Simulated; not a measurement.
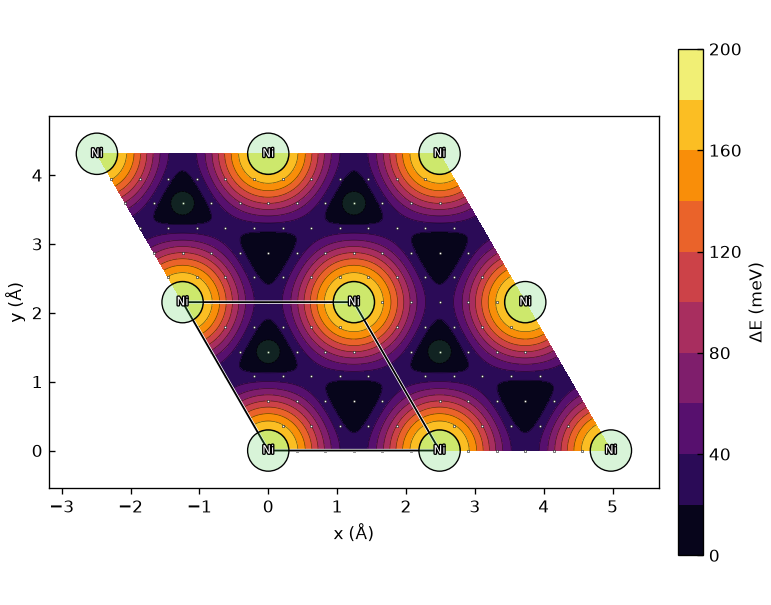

Energy landscape of Li on a Ni(111) slab cut from the Fm-3m phase, its upper half relaxed before the scan (12 atoms of substrate and one adsorbate in a 2 × 2 cell). Li is moved over the surface cell; relaxed at each place: the height of the adsorbate's atoms; substrate rigid; the origin of the map has the adsorbate above Ni9. Places are given modulo a cell vector. The map is drawn in real space over the plane of the surface. The grid has 6 × 6 points; 10 points were computed and 26 follow by symmetry. Places are given in fractions of the 1 × 1 surface cell. Energies: meV, counted from the lowest grid point. The electronic state followed may not be the lowest one. The calculation used DFT PBE, scalar-relativistic, plane waves, PAW. Settings: cutoff 420 eV, k-mesh 6×6×1, gaussian smearing 0.1 eV, spin-polarised.

The picture shows filled contours, dots at the grid points, labelled circles for the atoms of the top layer and small ones for the second layer, the outline of one cell of the 2 × 2 shown. Between grid points the surface is interpolated. 

### Describe this landscape.

The lowest grid point is at a threefold hollow over a second-layer Ni atom, (2/6, 4/6) of the cell vectors. There is a further well near a threefold hollow over a third-layer Ni atom, (4/6, 2/6) of the cell vectors (1.2 meV above the lowest at that grid point). The highest grid point, the top site over a surface Ni atom, (0/6, 0/6) of the cell vectors, lies 199 meV above the lowest. On the interpolated surface the easiest way out of the lowest well to the well at a threefold hollow over a third-layer Ni atom, (4/6, 2/6) of the cell vectors passes a barrier of about 26 meV. At the lowest point the adsorbate has 3 Ni at 2.47 Å as nearest neighbours, at the highest 1 Ni at 2.19 Å. Its relaxed height above the top atom is 2.01 Å at the lowest and 2.19 Å at the highest point.

The whole map (10 points run) took 34 min on 8 threads of Arm Neoverse N1 (shared host).

PAW datasets: the set soft_1.
